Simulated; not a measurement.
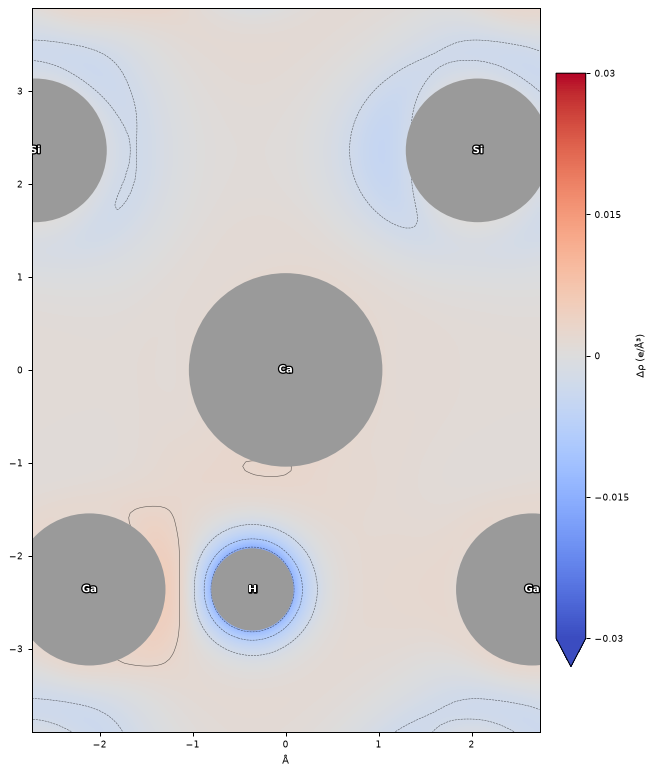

CaGaSiH: difference of two self-consistent densities at the same geometry, ρ(PBEsol) − ρ(PBE), on the (110) plane of the conventional cell. Grey discs cover the cores, where the PAW densities can't be compared. Cores are masked to 1.0 Å (Ca), 0.8 Å (Ga), 0.8 Å (Si) and 0.4 Å (H).

Space group P3m1.

Both runs: unnamed code, scalar-relativistic, plane waves and PAW, same cutoff, k-points and PAW files (made with PBE).

```
CELL_PARAMETERS angstrom
4.09110 0.00000 0.00000
-2.04555 3.54300 0.00000
0.00000 0.00000 4.76280
ATOMIC_POSITIONS crystal
Ca 0.33333 0.66667 0.00000
Ga 0.00000 0.00000 0.55680
Si 0.66667 0.33333 0.43370
H 0.00000 0.00000 0.92500
```

How does the change of level move the electrons?

Against PBE, and outside the masked cores, the largest gain lies at the edge of the masked core of Ga, and the largest loss lies at the edge of the masked core of H. Bader charges are Ca +1.39, Ga +0.09, Si −0.89 and H −0.58 e with PBE and Ca +1.37, Ga +0.03, Si −0.84 and H −0.56 e with PBEsol. At this volume the pressure is 0 GPa with PBE and −2 GPa with PBEsol. The gap on the mesh is 0.32 eV with PBE and 0.21 eV with PBEsol.

Cost: of two timed runs behind this (inputs of 4 atoms), the shorter needed 75 s of wall time and the longer 80 s, on one thread of Arm Neoverse N1. Launch command: `dft run input.yaml --threads 1 --pin off --max-ram 2560MiB --backend cpu --events-out ev --progress --plain --runs-dir out`. The hosts were shared, and the program was a development build.
